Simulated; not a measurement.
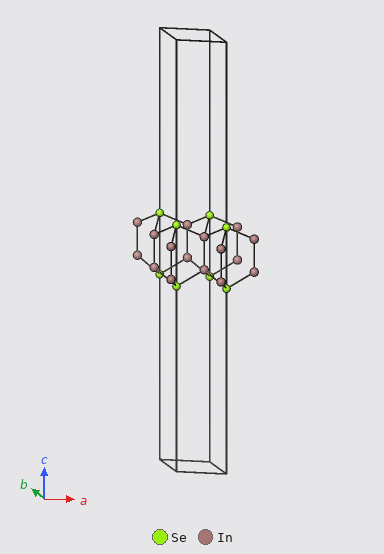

View from the side at a slight tilt, drawn as a ball-and-stick model. One simulation cell is outlined, and atoms on its boundary appear in each equivalent place. Bonded atoms from the next cells complete the picture.

InSe, a = 4.19 Å, b = 4.19 Å, c = 36.72 Å, α = 90.00°, β = 90.00°, γ = 120.00°.

All computed values are from DFT PBE+D3(BJ), scalar-relativistic, plane waves, PAW. Settings: a cutoff energy of 420 eV, a 12×12×1 mesh of k-points, Gaussian smearing of 0.02 eV, no spin polarisation.

Is it conducting or gapped at this level?

Answer. A semiconductor at this level, with a gap of 0.97 eV, indirect; the smallest direct gap is 1.07 eV.

The structure was taken from an entry, possibly a prediction, of the Crystallography Open Database, from which a slab or single sheet was cut. The cell was then strained or its atoms displaced on purpose. The atoms were relaxed in a fixed cell with the program, DFT PBE+D3(BJ), scalar-relativistic, plane waves, PAW.

Time and hardware: the PBE+D3(BJ) relaxation behind this (4 atoms in its input) took 72 s (wall time) on 2 threads of Intel Xeon 6975P-C (Granite Rapids), with a peak memory of 0.94 GiB. The host was shared, and the program was a development build.
